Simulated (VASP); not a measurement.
# SrHfO3 (Pm-3m) in VASP: Born charges and dielectric tensor with LDA

Aim: the Born charges and dielectric tensor of SrHfO3 with LDA.

Program: VASP 6.6.1. These are calculated values, not measurements. Logs are shortened: lines on timing, memory, paths and dates and some standing lists are left out, and cuts for length are marked.

### 1 The crystal as given

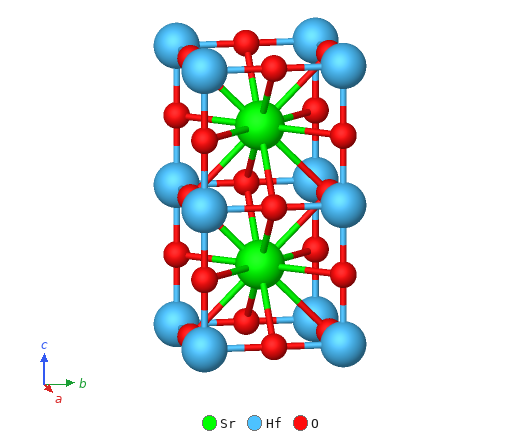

The structure, seen slightly off an axis (strontium green, hafnium blue, oxygen red).

The cell comes from a database or a generator and needn't be the stable form of this composition.

### 2 Born charges and dielectric tensor, LDA

Input file INCAR:

```
SYSTEM = SrHfO3
ALGO = Fast
EDIFF = 1E-8
ENCUT = 600
IBRION = 8
ISIF = 2
ISMEAR = 0
LASPH = .True.
LCHARG = .False.
LEPSILON = .True.
LREAL = .False.
LWAVE = .False.
NELM = 80
NSW = 1
PREC = Accurate
SIGMA = 0.02
```

Input file KPOINTS:

```
k-points
0
Gamma
  6 6 6
  0 0 0
```

Input file POSCAR:

```
SrHfO3
1.0
    4.1412060000      0.0000000000      0.0000000000
    0.0000000000      4.1412060000      0.0000000000
    0.0000000000      0.0000000000      4.1412060000
Sr Hf O
1 1 3
Direct
    0.5000000000      0.5000000000      0.5000000000
    0.0000000000      0.0000000000      0.0000000000
    0.0000000000      0.5000000000      0.0000000000
    0.0000000000      0.0000000000      0.5000000000
    0.5000000000      0.0000000000      0.0000000000
```

Potentials or basis: VASP PAW LDA potentials, release 64 (Sr_sv, Hf_pv, O).

On the command line:

```sh
$ cat potpaw_LDA.64/Sr_sv/POTCAR potpaw_LDA.64/Hf_pv/POTCAR potpaw_LDA.64/O/POTCAR > POTCAR
$ mpirun -np 1 vasp_std > vasp.out
```

OUTCAR:

```text
SYSTEM = SrHfO3
   EDIFF = 1E-8
   ENCUT = 600
   IBRION = 8
   ISIF = 2
   ISMEAR = 0
   LASPH = .True.
   LEPSILON = .True.
   LREAL = .False.
   NELM = 80
   NSW = 1
   PREC = Accurate

 ion  position               nearest neighbor table
   1  0.500  0.500  0.500-   3 2.93   4 2.93   5 2.93   3 2.93   5 2.93   4 2.93   5 2.93   5 2.93
                             3 2.93   4 2.93   3 2.93   4 2.93   2 3.59   2 3.59   2 3.59   2 3.59
   2  0.000  0.000  0.000-   3 2.07   4 2.07   5 2.07   4 2.07   3 2.07   5 2.07   1 3.59   1 3.59
                             1 3.59   1 3.59   1 3.59   1 3.59   1 3.59   1 3.59
   3  0.000  0.500  0.000-   2 2.07   2 2.07   1 2.93   1 2.93   1 2.93   1 2.93
   4  0.000  0.000  0.500-   2 2.07   2 2.07   1 2.93   1 2.93   1 2.93   1 2.93
   5  0.500  0.000  0.000-   2 2.07   2 2.07   1 2.93   1 2.93   1 2.93   1 2.93

  LATTYP: Found a simple cubic cell.
 ALAT       =     4.1412060000

  Lattice vectors:

 A1 = (   4.1412060000,   0.0000000000,   0.0000000000)
 A2 = (   0.0000000000,   4.1412060000,   0.0000000000)
 A3 = (   0.0000000000,   0.0000000000,   4.1412060000)

Analysis of symmetry for initial positions (statically):
=====================================================================
 Subroutine PRICEL returns:
 Original cell was already a primitive cell.

 Routine SETGRP: Setting up the symmetry group for a
 simple cubic supercell.

 Subroutine GETGRP returns: Found 48 space group operations
 (whereof 48 operations were pure point group operations)
 out of a pool of 48 trial point group operations.
[... 828 lines left out ...]
  x     0.00000     0.00000     0.00000     0.00000     0.00000     0.00000
  y     0.00000     0.00000     0.00000     0.00000     0.00000     0.00000
  z     0.00000     0.00000     0.00000     0.00000     0.00000     0.00000

 SECOND DERIVATIVES (NOT SYMMETRIZED)
 ------------------------------------
               1X          1Y          1Z          2X          2Y          2Z          3X          3Y          3Z          4X          4Y          4Z          5X          5Y          5Z
  1X    -0.949843    0.000000   -0.000000    2.845066    0.000000    0.000000   -1.494758   -0.000000    0.000000   -1.494758    0.000000   -0.000000    1.094292    0.000000    0.000000
  1Y     0.000000   -0.949843    0.000000    0.000000    2.845066    0.000000    0.000000    1.094292   -0.000000    0.000000   -1.494758   -0.000000   -0.000000   -1.494758   -0.000000
  1Z     0.000000    0.000000   -0.949843    0.000000    0.000000    2.845066   -0.000000    0.000000   -1.494758   -0.000000   -0.000000    1.094292    0.000000   -0.000000   -1.494758
  2X     2.844657   -0.000000   -0.000000  -10.282682    0.000000   -0.000000    0.617655   -0.000000    0.000000    0.617655    0.000000   -0.000000    6.202716   -0.000000   -0.000000
  2Y    -0.000000    2.844657   -0.000000    0.000000  -10.282682    0.000000   -0.000000    6.202716    0.000000    0.000000    0.617655    0.000000   -0.000000    0.617655   -0.000000
  2Z    -0.000000   -0.000000    2.844657    0.000000    0.000000  -10.282682    0.000000    0.000000    0.617655   -0.000000   -0.000000    6.202716    0.000000    0.000000    0.617655
  3X    -1.501011    0.000000    0.000000    0.608583    0.000000    0.000000   -2.044090    0.000000    0.000000   -0.809724    0.000000    0.000000    3.746243    0.000000    0.000000
  3Y     0.000000    1.087532    0.000000    0.000000    6.193518   -0.000000   -0.000000  -14.770101   -0.000000    0.000000    3.744525    0.000000   -0.000000    3.744525    0.000000
  3Z     0.000000    0.000000   -1.501011    0.000000    0.000000    0.608583    0.000000    0.000000   -2.044090    0.000000    0.000000    3.746243    0.000000    0.000000   -0.809724
  4X    -1.501011    0.000000    0.000000    0.608583    0.000000    0.000000   -0.809724    0.000000    0.000000   -2.044090    0.000000    0.000000    3.746243    0.000000    0.000000
  4Y     0.000000   -1.501011    0.000000    0.000000    0.608583    0.000000    0.000000    3.746243    0.000000    0.000000   -2.044090    0.000000    0.000000   -0.809724    0.000000
  4Z     0.000000    0.000000    1.087532   -0.000000    0.000000    6.193518    0.000000   -0.000000    3.744525   -0.000000   -0.000000  -14.770101    0.000000   -0.000000    3.744525
  5X     1.087532    0.000000    0.000000    6.193518    0.000000   -0.000000    3.744525    0.000000    0.000000    3.744525    0.000000    0.000000  -14.770101   -0.000000   -0.000000
  5Y     0.000000   -1.501011    0.000000    0.000000    0.608583    0.000000    0.000000    3.746243    0.000000    0.000000   -0.809724    0.000000    0.000000   -2.044090    0.000000
  5Z     0.000000    0.000000   -1.501011    0.000000    0.000000    0.608583    0.000000    0.000000   -0.809724    0.000000    0.000000    3.746243    0.000000    0.000000   -2.044090

 Eigenvectors and eigenvalues of the dynamical matrix
 ----------------------------------------------------

   1 f  =   16.106454 THz   101.199836 2PiTHz  537.253482 cm-1    66.610912 meV
             X         Y         Z           dx          dy          dz
      2.070603  2.070603  2.070603    -0.003872    0.042272   -0.000000
      0.000000  0.000000  0.000000    -0.009202    0.100470   -0.000000
      0.000000  2.070603  0.000000    -0.022552   -0.926577   -0.000000
      0.000000  0.000000  2.070603    -0.022552    0.246225    0.000000
      2.070603  0.000000  0.000000     0.084867    0.246225   -0.000000
[... 105 lines left out ...]
  15 f/i=    2.132558 THz    13.399259 2PiTHz   71.134490 cm-1     8.819549 meV
             X         Y         Z           dx          dy          dz
      2.070603  2.070603  2.070603     0.720353   -0.203868   -0.007208
      0.000000  0.000000  0.000000    -0.214132    0.060602    0.002143
      0.000000  2.070603  0.000000    -0.399896    0.057420    0.004002
      0.000000  0.000000  2.070603    -0.399896    0.113175    0.002030
      2.070603  0.000000  0.000000    -0.202888    0.113175    0.004002

--------------------------------------------------------------------------------------------------------

 MACROSCOPIC STATIC DIELECTRIC TENSOR IONIC CONTRIBUTION
 ------------------------------------------------------
           7.050762     0.000000     0.000000
           0.000000     7.050762     0.000000
           0.000000     0.000000     7.050762
 ------------------------------------------------------

 ELASTIC MODULI CONTR FROM IONIC RELAXATION (kBar)
 Direction    XX          YY          ZZ          XY          YZ          ZX
 --------------------------------------------------------------------------------
 XX           0.0000      0.0000      0.0000      0.0000      0.0000      0.0000
 YY           0.0000      0.0000      0.0000      0.0000      0.0000      0.0000
 ZZ           0.0000      0.0000      0.0000      0.0000      0.0000      0.0000
 XY           0.0000      0.0000      0.0000      0.0000      0.0000      0.0000
 YZ           0.0000      0.0000      0.0000      0.0000      0.0000      0.0000
 ZX           0.0000      0.0000      0.0000      0.0000      0.0000      0.0000
 --------------------------------------------------------------------------------

 PIEZOELECTRIC TENSOR IONIC CONTR  for field in x, y, z        (C/m^2)
          XX          YY          ZZ          XY          YZ          ZX
  --------------------------------------------------------------------------------
  x     0.00000     0.00000     0.00000     0.00000     0.00000     0.00000
  y     0.00000     0.00000     0.00000     0.00000     0.00000     0.00000
  z     0.00000     0.00000     0.00000     0.00000     0.00000     0.00000
```

OSZICAR:

```text
N       E                     dE             d eps       ncg     rms          rms(c)
DAV:   1     0.246022156501E+03    0.24602E+03   -0.22749E+04   920   0.179E+03
DAV:   2    -0.403563383383E+02   -0.28638E+03   -0.28044E+03  1224   0.391E+02
DAV:   3    -0.535315749148E+02   -0.13175E+02   -0.13155E+02  1348   0.808E+01
DAV:   4    -0.538690846975E+02   -0.33751E+00   -0.33740E+00  1461   0.941E+00
[... 12 lines left out ...]
RMM:  10    -0.370889988582E+00    0.97565E-06    0.44434E-08  3858   0.431E-04    0.101E-04
RMM:  11    -0.370890071880E+00   -0.83298E-07   -0.12876E-07  4053   0.299E-04    0.155E-05
RMM:  12    -0.370890125603E+00   -0.53723E-07   -0.42609E-08  4143   0.269E-04    0.184E-05
RMM:  13    -0.370890115091E+00    0.10512E-07   -0.47392E-08  4238   0.261E-04    0.358E-06
RMM:  14    -0.370890124546E+00   -0.94553E-08   -0.42671E-08  4223   0.259E-04    0.209E-06
 Linear response finished
```

Wall time 28 min (1 thread of Intel Xeon Platinum 8259CL at 2.50GHz (Skylake/Cascade Lake), shared host); peak memory 0.57 GiB.

What came out:

| Item | Value |
| --- | --- |
| Band gap on the k mesh | 3.55 eV, indirect (least direct gap 3.88 eV) |
| Electronic dielectric tensor (diagonal) | 4.46 |
| Born charges (mean of the diagonal) | Sr +2.57; Hf +5.75; O -2.77 e |
| Highest phonon frequency at Γ, LO-TO splitting left out | 537 cm⁻¹ |
| Most unstable mode | 71i cm⁻¹ |

Levels at points of the mesh, in eV from the valence-band top:
| k point | band 16 | band 17 | band 18 | band 19 | band 20 | band 21 | band 22 | band 23 |
| --- | --- | --- | --- | --- | --- | --- | --- | --- |
| (0.00, 0.00, 0.00) | -0.99 | -0.32 | -0.32 | -0.32 | 3.55 | 3.55 | 3.55 | 4.34 |
| (0.50, 0.00, 0.00) | -2.04 | -1.66 | -0.52 | -0.52 | 4.10 | 6.27 | 6.34 | 6.34 |
| (0.50, 0.50, 0.00) | -1.43 | -1.43 | -0.99 | -0.07 | 6.27 | 6.27 | 6.57 | 6.82 |
| (0.50, 0.50, 0.50) | -3.48 | 0.00 | 0.00 | 0.00 | 6.04 | 6.04 | 6.04 | 7.92 |

Phonon frequencies in cm⁻¹ (negative: imaginary):
| q point | frequencies |
| --- | --- |
| (0.000, 0.000, 0.000) | -71 -71 -71 1 1 1 145 145 145 186 186 186 537 537 537 |

Electronic dielectric tensor:
```
4.46 0.00 0.00
0.00 4.46 0.00
0.00 0.00 4.46
```

Born effective charge tensors (e):
atom 1, Sr
```
2.57 0.00 0.00
0.00 2.57 0.00
0.00 0.00 2.57
```
atom 2, Hf
```
5.75 0.00 0.00
0.00 5.75 0.00
0.00 0.00 5.75
```
atom 3, O
```
-1.86  0.00  0.00
 0.00 -4.60  0.00
 0.00  0.00 -1.86
```
atom 4, O
```
-1.86  0.00  0.00
 0.00 -1.86  0.00
 0.00  0.00 -4.60
```
atom 5, O
```
-4.60  0.00  0.00
 0.00 -1.86  0.00
 0.00  0.00 -1.86
```

Caveat: some modes are imaginary; spin-orbit coupling is left out, which moves the levels of the heavy elements. Expect the measured gap to be larger: semilocal functionals such as LDA lack the derivative discontinuity.
